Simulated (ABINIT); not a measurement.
# MgBr2 (P-3m1) in ABINIT: convergence with nband

Aim: find how far nband must go before the results for MgBr2 settle, at BLYP. This setting moves, with any that are tied to it; all else stays.

Everything below comes from runs of ABINIT 10.8.3 (patched build). Logs are shortened: lines on timing, memory, paths and dates and some standing lists are left out, and cuts for length are marked. The log counts tension as positive stress, the text compression.

**1. Starting point**

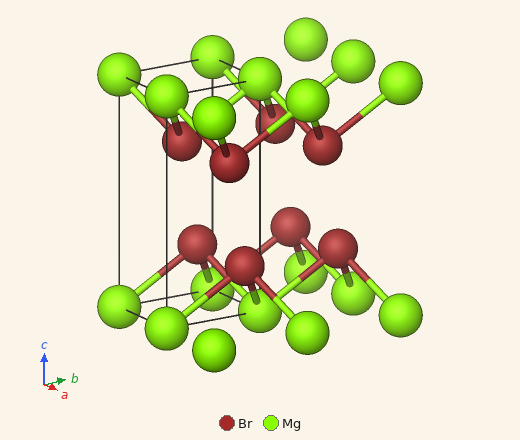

The structure, seen slightly off an axis (bromine red, magnesium green).

**2. With nband 13**

run.abi

```
# Pseudopotentials
pp_dirpath "./"
pseudos "Br.upf, Mg.upf"

# Structure
acell 3*1.0 Angstrom
rprim
     3.8100000000     0.0000000000     0.0000000000
    -1.9050000000     3.2995567884     0.0000000000
     0.0000000000     0.0000000000     6.2600000000
ntypat 2
znucl 35 12
natom 3
typat 1 1 2
xred
     0.6666666667     0.3333333333     0.7500000000
     0.3333333333     0.6666666667     0.2500000000
     0.0000000000     0.0000000000     0.0000000000

# Plane-wave basis
ecut 42.0

# k points
kptopt 1
ngkpt 7 7 4
nshiftk 1
shiftk 0.0 0.0 0.0

# Exchange and correlation
ixc -106131

# Bands and occupations
nband 13
occopt 7
tsmear 0.05 eV

# SCF cycle
nstep 100
tolvrs 1.0e-10

# Output
iomode 3
prtwf 0
prtden 0
prteig 0
prtebands 0
enunit 1
```

Potentials or basis: unnamed-code NC PBE.

The run is started by

```sh
$ abinit run.abi > log 2>&1
```

Wall time 83 s (1 thread of Arm Neoverse V2, shared host); peak memory 0.13 GiB.

Results (log left out):

```yaml
Free_energy: -2683.9027 eV
Pressure: 2.6 GPa
Largest_force: 0.286 eV/Å
Band_gap_on_the_k_mesh: 4.34 eV, direct
Valence_electrons_inside_the_program's_atomic_spheres: Br 4.25; Mg 8.25
```

**3. With nband 14**

Edit run.abi of step 2 so:

```diff
@@ -32,3 +32,3 @@
 # Bands and occupations
-nband 13
+nband 14
 occopt 7
```

Potentials or basis: unnamed-code NC PBE.

The run is started by

```sh
$ abinit run.abi > log 2>&1
```

Run time: 88 s. Hardware: 1 thread of Arm Neoverse V2, shared host; peak memory 0.14 GiB.

Results (log left out):

```
Free energy                                           : -2683.9027 eV
Pressure                                              : 2.6 GPa
Largest force                                         : 0.286 eV/Å
Band gap on the k mesh                                : 4.34 eV, direct
Valence electrons inside the program's atomic spheres : Br 4.25; Mg 8.25
```

**4. With nband 15**

Edit run.abi of step 3 so:

```diff
@@ -32,3 +32,3 @@
 # Bands and occupations
-nband 14
+nband 15
 occopt 7
```

The run is started by

```sh
$ abinit run.abi > log 2>&1
```

Run time: 97 s. Hardware: 1 thread of Arm Neoverse V2, shared host; peak memory 0.14 GiB.

Results (log left out):

- Free energy: -2683.9027 eV
- Pressure: 2.6 GPa
- Largest force: 0.286 eV/Å
- Band gap on the k mesh: 4.34 eV, direct
- Valence electrons inside the program's atomic spheres: Br 4.25; Mg 8.25

**5. With nband 16**

Edit run.abi of step 4 so:

```diff
@@ -32,3 +32,3 @@
 # Bands and occupations
-nband 15
+nband 16
 occopt 7
```

The run is started by

```sh
$ abinit run.abi > log 2>&1
```

Run time: 1.7 min. Hardware: 1 thread of Arm Neoverse V2, shared host; peak memory 0.14 GiB.

It converged, with:

| Property | Result |
| --- | --- |
| Free energy | -2683.9027 eV |
| Pressure | 2.6 GPa |
| Largest force | 0.286 eV/Å |
| Band gap on the k mesh | 4.34 eV, direct |
| Valence electrons inside the program's atomic spheres | Br 4.25; Mg 8.25 |

**6. With nband 17**

Edit run.abi of step 5 so:

```diff
@@ -32,3 +32,3 @@
 # Bands and occupations
-nband 16
+nband 17
 occopt 7
```

Potentials or basis: unnamed-code NC PBE.

The run is started by

```sh
$ abinit run.abi > log 2>&1
```

Run time: 1.8 min. Hardware: 1 thread of Arm Neoverse V2, shared host; peak memory 0.15 GiB.

Results (log left out):

| Property | Result |
| --- | --- |
| Free energy | -2683.9027 eV |
| Pressure | 2.6 GPa |
| Largest force | 0.286 eV/Å |
| Band gap on the k mesh | 4.34 eV, direct |
| Valence electrons inside the program's atomic spheres | Br 4.25; Mg 8.25 |

**7. With nband 20**

Edit run.abi of step 6 so:

```diff
@@ -32,3 +32,3 @@
 # Bands and occupations
-nband 17
+nband 20
 occopt 7
```

The run is started by

```sh
$ abinit run.abi > log 2>&1
```

Run time: 2.2 min. Hardware: 1 thread of Arm Neoverse V2, shared host; peak memory 0.15 GiB.

Results (log left out):

```yaml
Free_energy: -2683.9027 eV
Pressure: 2.6 GPa
Largest_force: 0.286 eV/Å
Band_gap_on_the_k_mesh: 4.34 eV, direct
Valence_electrons_inside_the_program's_atomic_spheres: Br 4.25; Mg 8.25
```

**8. With nband 26**

Edit run.abi of step 7 so:

```diff
@@ -32,3 +32,3 @@
 # Bands and occupations
-nband 20
+nband 26
 occopt 7
```

Potentials or basis: unnamed-code NC PBE.

The run is started by

```sh
$ abinit run.abi > log 2>&1
```

run.abo:

```text
[... set-up lines left out ...]
 ETOT  1  -98.580873868476    -9.858E+01 5.613E-02 2.027E+02
 ETOT  2  -98.631179298263    -5.031E-02 1.302E-02 4.376E+00
 ETOT  3  -98.631581272272    -4.020E-04 4.704E-03 6.533E-01
 ETOT  4  -98.631604805781    -2.353E-05 1.366E-03 2.023E-02
 ETOT  5  -98.631605440509    -6.347E-07 1.134E-03 2.675E-03
 ETOT  6  -98.631605516408    -7.590E-08 2.514E-04 1.015E-04
 ETOT  7  -98.631605518878    -2.470E-09 2.233E-04 7.530E-06
 ETOT  8  -98.631605519121    -2.429E-10 2.425E-04 8.550E-07
 ETOT  9  -98.631605519152    -3.088E-11 1.131E-04 4.777E-09
 ETOT 10  -98.631605519144     7.759E-12 1.992E-04 2.444E-10
 ETOT 11  -98.631605519146    -1.336E-12 7.712E-05 6.675E-12

 At SCF step   11       vres2   =  6.67E-12 < tolvrs=  1.00E-10 =>converged.

 Cartesian components of stress tensor (hartree/bohr^3)
  sigma(1 1)= -1.07219763E-04  sigma(3 2)=  0.00000000E+00
  sigma(2 2)= -1.07219763E-04  sigma(3 1)=  0.00000000E+00
  sigma(3 3)= -5.01734892E-05  sigma(2 1)=  0.00000000E+00

--- !ResultsGS
iteration_state: {dtset: 1, }
comment   : Summary of ground state results
lattice_vectors:
- [  7.1998565,   0.0000000,   0.0000000, ]
- [ -3.5999283,   6.2352587,   0.0000000, ]
- [  0.0000000,   0.0000000,  11.8296855, ]
lattice_lengths: [   7.19986,    7.19986,   11.82969, ]
lattice_angles: [ 90.000,  90.000, 120.000, ] # degrees, (23, 13, 12)
lattice_volume:   5.3106969E+02
convergence: {deltae: -1.336E-12, res2:  6.675E-12, residm:  7.712E-05, diffor: null, }
etotal    :  -9.86316055E+01
entropy   :   0.00000000E+00
fermie    :   1.13251584E-01
cartesian_stress_tensor: # hartree/bohr^3
- [ -1.07219763E-04,   0.00000000E+00,   0.00000000E+00, ]
- [  0.00000000E+00,  -1.07219763E-04,   0.00000000E+00, ]
- [  0.00000000E+00,   0.00000000E+00,  -5.01734892E-05, ]
pressure_GPa:   2.5951E+00
xred      :
- [  6.6667E-01,   3.3333E-01,   7.5000E-01, Br]
- [  3.3333E-01,   6.6667E-01,   2.5000E-01, Br]
- [  0.0000E+00,   0.0000E+00,   0.0000E+00, Mg]
cartesian_forces: # hartree/bohr
- [  1.91480809E-26,   1.10551497E-26,   5.55969374E-03, ]
- [ -1.91480809E-26,  -1.10551497E-26,  -5.55969374E-03, ]
- [ -0.00000000E+00,  -0.00000000E+00,  -0.00000000E+00, ]
force_length_stats: {min:   0.00000000E+00, max:   5.55969374E-03, mean:   3.70646250E-03, }
...

 Integrated electronic density in atomic spheres:
 ------------------------------------------------
 Atom  Sphere_radius  Integrated_density
    1        2.00000          4.25150227
    2        2.00000          4.25150227
    3        2.00000          8.24731212
================================================================================

 ----iterations are completed or convergence reached----

 Mean square residual over all n,k,spin=   28.542E-08; max=  77.125E-06
 reduced coordinates (array xred) for    3 atoms
       0.666666666667      0.333333333333      0.750000000000
       0.333333333333      0.666666666667      0.250000000000
       0.000000000000      0.000000000000      0.000000000000
 rms dE/dt=  3.1004E-02; max dE/dt=  6.5769E-02; dE/dt below (all hartree)
    1      -0.000000000000      0.000000000000     -0.065769428732
    2       0.000000000000      0.000000000000      0.065769428732
    3       0.000000000000      0.000000000000      0.000000000000

 cartesian coordinates (angstrom) at end:
    1      1.90500000000000     1.09985226280000     4.69500000000000
    2      0.00000000000000     2.19970452560000     1.56500000000000
    3      0.00000000000000     0.00000000000000     0.00000000000000

 cartesian forces (hartree/bohr) at end:
    1      0.00000000000000     0.00000000000000     0.00555969374369
    2     -0.00000000000000    -0.00000000000000    -0.00555969374369
    3     -0.00000000000000    -0.00000000000000    -0.00000000000000
 frms,max,avg= 2.6208648E-03 5.5596937E-03   0.000E+00  0.000E+00  0.000E+00 h/b

 cartesian forces (eV/Angstrom) at end:
    1      0.00000000000000     0.00000000000000     0.28589094702985
    2     -0.00000000000000    -0.00000000000000    -0.28589094702985
    3     -0.00000000000000    -0.00000000000000    -0.00000000000000
 frms,max,avg= 1.3477028E-01 2.8589095E-01   0.000E+00  0.000E+00  0.000E+00 e/A
 length scales=  1.889726125908  1.889726125908  1.889726125908 bohr
              =  1.000000000000  1.000000000000  1.000000000000 angstroms
 Fermi (or HOMO) energy (eV) =   3.08173   Average Vxc (eV)=  -8.35289
 Eigenvalues (   eV  ) for nkpt=  28  k points:
 kpt#   1, nband= 26, wtk=  0.00510, kpt=  0.0000  0.0000  0.0000 (reduced coord)
 -72.61326  -39.46569  -39.46569  -39.45771  -11.72802  -11.09618   -1.37698    1.65484
   1.65484    2.03656    2.03656    2.09115    6.42834    8.27644   11.17381   11.17381
  11.78782   12.54697   12.54697   13.68257   13.92947   13.92947   15.89185   15.89185
  15.97816   16.84469
 prteigrs : prtvol=0 or 1, do not print more k-points.

--- !EnergyTerms
iteration_state     : {dtset: 1, }
comment             : Components of total free energy in Hartree
kinetic             :  4.26053396254434E+01
hartree             :  3.07303975569745E+01
xc                  : -2.60871920354357E+01
Ewald energy        : -4.49801512799927E+01
psp_core            :  9.95133041825830E-01
local_psp           : -8.92844785785117E+01
non_local_psp       : -1.26106538494491E+01
internal            : -9.86316055191456E+01
'-kT*entropy'       : -4.45134495721935E-18
total_energy        : -9.86316055191456E+01
total_energy_eV     : -2.68390271384270E+03
band_energy         : -1.54271651681463E+01
...

 Cartesian components of stress tensor (hartree/bohr^3)
  sigma(1 1)= -1.07219763E-04  sigma(3 2)=  0.00000000E+00
  sigma(2 2)= -1.07219763E-04  sigma(3 1)=  0.00000000E+00
  sigma(3 3)= -5.01734892E-05  sigma(2 1)=  0.00000000E+00

-Cartesian components of stress tensor (GPa)         [Pressure=  2.5951E+00 GPa]
- sigma(1 1)= -3.15451433E+00  sigma(3 2)=  0.00000000E+00
- sigma(2 2)= -3.15451433E+00  sigma(3 1)=  0.00000000E+00
- sigma(3 3)= -1.47615502E+00  sigma(2 1)=  0.00000000E+00

== END DATASET(S) ==============================================================
================================================================================

 -outvars: echo values of variables after computation  --------
            acell      1.8897261259E+00  1.8897261259E+00  1.8897261259E+00 Bohr
           etotal     -9.8631605519E+01
            fcart      1.9148080891E-26  1.1055149657E-26  5.5596937437E-03
                      -1.9148080891E-26 -1.1055149657E-26 -5.5596937437E-03
                      -0.0000000000E+00 -0.0000000000E+00 -0.0000000000E+00
            rprim      3.8100000000E+00  0.0000000000E+00  0.0000000000E+00
                      -1.9050000000E+00  3.2995567884E+00  0.0000000000E+00
                       0.0000000000E+00  0.0000000000E+00  6.2600000000E+00
           strten     -1.0721976292E-04 -1.0721976290E-04 -5.0173489220E-05
                       0.0000000000E+00  0.0000000000E+00  0.0000000000E+00
           xangst      1.9050000000E+00  1.0998522628E+00  4.6950000000E+00
                       1.1749392102E-16  2.1997045256E+00  1.5650000000E+00
                       0.0000000000E+00  0.0000000000E+00  0.0000000000E+00
             xred      6.6666666667E-01  3.3333333333E-01  7.5000000000E-01
                       3.3333333333E-01  6.6666666667E-01  2.5000000000E-01
                       0.0000000000E+00  0.0000000000E+00  0.0000000000E+00
 Calculation completed.
```

It took 3 min on 1 thread of Arm Neoverse V2, shared host; peak memory 0.17 GiB.

Results:

| Item | Value |
| --- | --- |
| Free energy | -2683.9027 eV |
| Pressure | 2.6 GPa |
| Largest force | 0.286 eV/Å |
| Band gap on the k mesh | 4.34 eV, direct |
| Valence electrons inside the program's atomic spheres | Br 4.25; Mg 8.25 |

**9. The series at a glance**

| nband | energy less the tightest run, at zero smearing (meV/atom) | SCF cycles | CPU time (s) | peak memory (GiB) |
| --- | --- | --- | --- | --- |
| 13 | 0.00 | 11 | 83 | 0.13 |
| 14 | 0.00 | 11 | 88 | 0.14 |
| 15 | 0.00 | 11 | 97 | 0.14 |
| 16 | 0.00 | 11 | 100 | 0.14 |
| 17 | 0.00 | 11 | 110 | 0.15 |
| 20 | 0.00 | 11 | 130 | 0.15 |
| 26 | 0.00 | 11 | 180 | 0.17 |

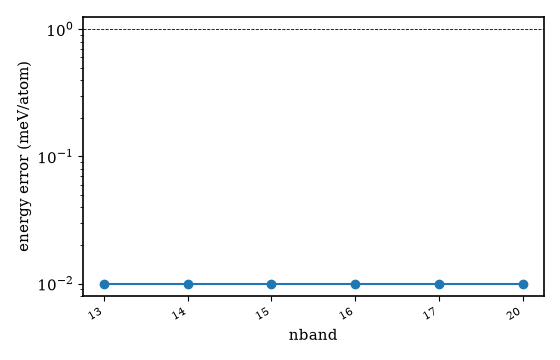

Size of the energy error against the tightest run, which is left out; errors under 0.01 meV/atom are drawn at 0.01, and the dashed line marks 1 meV/atom.

Against the tightest run, the energy stays within 1 meV/atom from 13 on. The tightest run that finished is the yardstick and may itself not be fully converged.

Caveats: the potentials were made for another functional, which shifts forces and pressure; the cell's inner coordinates are idealised or old, which leaves forces on the atoms; this functional lacks dispersion, which binds the layers, so the pressure and a relaxed spacing across them are unreliable.
